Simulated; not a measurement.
## A series of single points on Al2Cu

System: Al2Cu (3 atoms in the cell).
Method: Kohn-Sham DFT of a periodic cell, PBE, built-in PAW, no spin polarisation.

The 6 runs differ only in the geometry, by an even scaling of the cell at fixed fractional positions. The structure derives from a Materials Project entry.

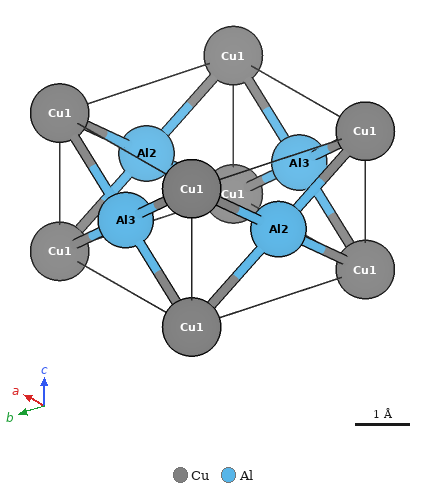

Figure 1. The structure of run 4 (ball-and-stick view of the cell of the calculation, seen at an oblique angle; atoms are numbered from 1 in the order of the input).

**Input of run 4**
```yaml
crystal:
  lattice:
    - [4.105182, 0.0, 0.0]
    - [0.0, 4.105182, 0.0]
    - [0.0, 0.0, 2.891313]
  atoms:
    - { symbol: Cu, position: [0.0, 0.0, 0.0] }
    - { symbol: Al, position: [0.0, 0.5, 0.5] }
    - { symbol: Al, position: [0.5, 0.0, 0.5] }
hamiltonian:
  xc: pbe
  pseudopotentials: { kind: paw }
kpoints:
  mp_grid: { grid: [7, 7, 9] }
scf:
  occupations: { method: fermi_dirac, width: 0.05 }
output:
  forces: true
  stress: true
  eigenvalues: true
```

Command:
```bash
dft run input.yaml --threads 2 --pin off --max-ram 5120MiB --backend cpu --events-out ev --progress --plain --runs-dir out
```

Run 2 differs from it as follows:
```diff
-    - [4.105182, 0.0, 0.0]
-    - [0.0, 4.105182, 0.0]
-    - [0.0, 0.0, 2.891313]
+    - [4.0496997663, 0.0, 0.0]
+    - [0.0, 4.0496997663, 0.0]
+    - [0.0, 0.0, 2.8522364125]
```

**Results, with one run withheld**

```csv
run,volume per atom (Å³),"free energy per atom, from the lowest run given (meV)",pressure (GPa)
1,15.267,22.18,7.13
2,15.592,?,?
3,15.917,3.05,2.49
4,16.242,0.00,0.55
5,16.567,0.66,−1.17
6,17.216,11.58,−4.10
```

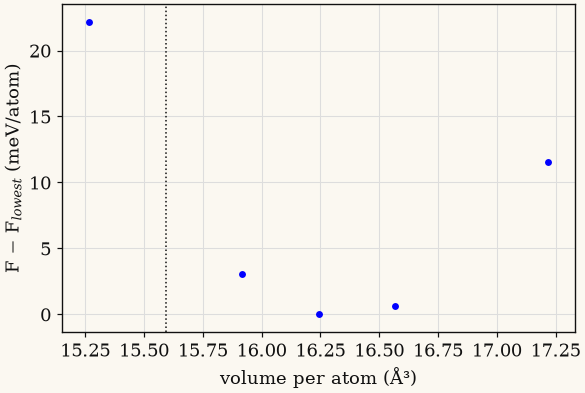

Figure 2. Free energy per atom of the runs given; the dotted line marks run 2.

Fit the runs given and predict run 2.

A cubic polynomial in V^(−2/3) (the Birch–Murnaghan form), fitted to the 5 runs given, misses them by under 0.01 meV per atom. With x = V^(−2/3) − 0.15606 Å⁻², it reads F = 0.079019 + 658.17 x + 4.2573e+05 x² + 9.6709e+05 x³ (meV per atom). At run 2 it gives 10.28 meV per atom, and the run itself gives 10.27. The slope of the fit gives a pressure −dF/dV of 4.67 GPa there, and the run prints 4.67 GPa. The fit has its minimum at 16.342 Å³ per atom, where V d²F/dV² gives 89 GPa. Cell shape and fractional positions are held, so this is the stiffness under even scaling; the relaxed bulk modulus wasn't computed.

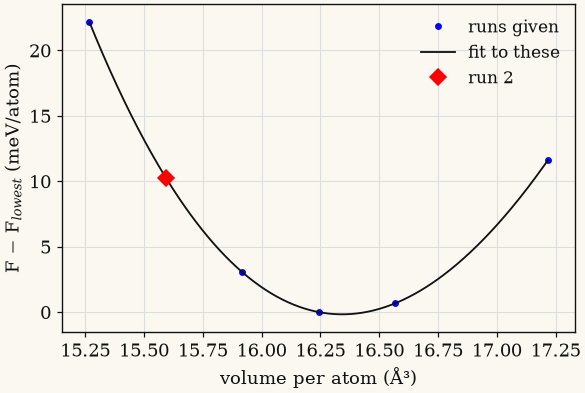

Figure 3. The fit and the withheld run.

**Output, shortened to warnings, some set-up lines, iterations and results (run 2)**
```
Basis set: ecut = 420 eV, 929 PW (Γ), exchange–correlation on 60×60×40 points (8 copies of the dense FFT grid, shifted against one another)
Symmetry: 16 space group operations
k-points: 50 of 441
Initial density: superposition of atomic densities (neutral atoms: chi_scale 0, normalization atom), corrected by the library's trained network
[...]
SCF iter   1: F=—  HF=-7700.237747 eV  |F-HF|=—  |Δ(HF+E_count)|=         —  Δρ=7.20e-3  dr2=2.19e-2  ethr=1.77e-3  ⟨swp⟩=5.4  Hψ=4369  notcnv=0
SCF iter   2: F=—  HF=-7700.234954 eV  |F-HF|=—  |Δ(HF+E_count)|=   2.79e-3  Δρ=1.39e-3  dr2=2.26e-3  ethr=8.75e-5  ⟨swp⟩=2.9  Hψ=1696  notcnv=0  defer=5
SCF iter   3: F=—  HF=-7700.234379 eV  |F-HF|=—  |Δ(HF+E_count)|=   5.75e-4  Δρ=1.31e-3  dr2=1.44e-3  ethr=9.04e-6  ⟨swp⟩=2.0  Hψ=1203  notcnv=0  defer=5
SCF iter   4: F=—  HF=-7700.234112 eV  |F-HF|=—  |Δ(HF+E_count)|=   2.66e-4  Δρ=3.34e-4  dr2=7.56e-5  ethr=5.75e-6  ⟨swp⟩=2.2  Hψ=1179  notcnv=0  defer=5
SCF iter   5: F=—  HF=-7700.234200 eV  |F-HF|=—  |Δ(HF+E_count)|=   8.76e-5  Δρ=9.61e-5  dr2=4.61e-6  ethr=3.02e-7  ⟨swp⟩=2.6  Hψ=1258  notcnv=0  defer=5
SCF iter   6: F=—  HF=-7700.234204 eV  |F-HF|=—  |Δ(HF+E_count)|=   3.60e-6  Δρ=3.08e-5  dr2=7.18e-7  ethr=1.84e-8  ⟨swp⟩=2.3  Hψ=1251  notcnv=0  defer=5
SCF iter   7: F=-7700.234204 eV  HF=-7700.234204 eV  |F-HF|=1.05e-8  |Δ(HF+E_count)|=   1.48e-7  Δρ=6.49e-6  dr2=3.03e-8  ethr=4.00e-10  ⟨swp⟩=3.2  Hψ=3219  notcnv=0
SCF 1 converged in 7 iterations: F = -7700.234204 eV  dr2 = 3.03e-8
SCF converged after 7 iterations
Free energy (F): -7700.234204 eV
Harris-Foulkes:  -7700.234204 eV  (|F-HF|=1.05e-8)
Internal energy: -7700.222816 eV  (E = F + TS)
E sigma→0 (E₀):  -7700.228510 eV
Entropy (-TS):   -0.011387 eV (-3.796 meV/atom)
Fermi energy:    9.875728 eV
--- Per-component energies (eV) ---
  E_band       = -488.470915
  E_kinetic    = 346.843396
  E_local      = -6124.966998  (includes V_loc(G=0)·N_el)
  E_nonlocal   = 404.433557
  E_hartree    = 2755.210887
  E_xc         = -170.328508
  E_vxc        = -175.274461  (∫ρ·V_xc dr)
  E_paw        = -2592.595946  (= ΣΔE_a)
  E_vpaw       = -449.922375  (= ΣTr[D̂ρ^β])
  E_aug_tail   = 0.000250  (compensation charges beyond the density's cutoff)
  E_ewald      = -2318.819455
  E_smearing   = -0.011387  (= −TS)
  E_closure    = 0.000000  (closes the sum)
  Σ components = -7700.234204   (vs F -7700.234204, Δ=0.00e0)
--- Forces (eV/Å), atoms counted from 1 ---
  atom   1  Cu     0.00000000     0.00000000     0.00000000
  atom   2  Al     0.00000000     0.00000000     0.00000000
  atom   3  Al     0.00000000    -0.00000000     0.00000000
  max |Σ_I F_I| component: 1.33e-30 eV/Å
--- Stress (GPa, compression-positive) ---
        4.946057       0.000000       0.000000
        0.000000       4.946057       0.000000
        0.000000       0.000000       4.127352
  P = ⅓ Tr σ = 4.6732 GPa (46.732 kbar)
```

Run times: 6 timed runs behind this (PBE single point; inputs of 3 atoms) took 2.3 to 2.8 s of wall time each (median 2.5 s), on 2 threads of Intel Xeon at 2.5 GHz (Skylake/Cascade Lake). The hosts were shared, and the program was a development build.
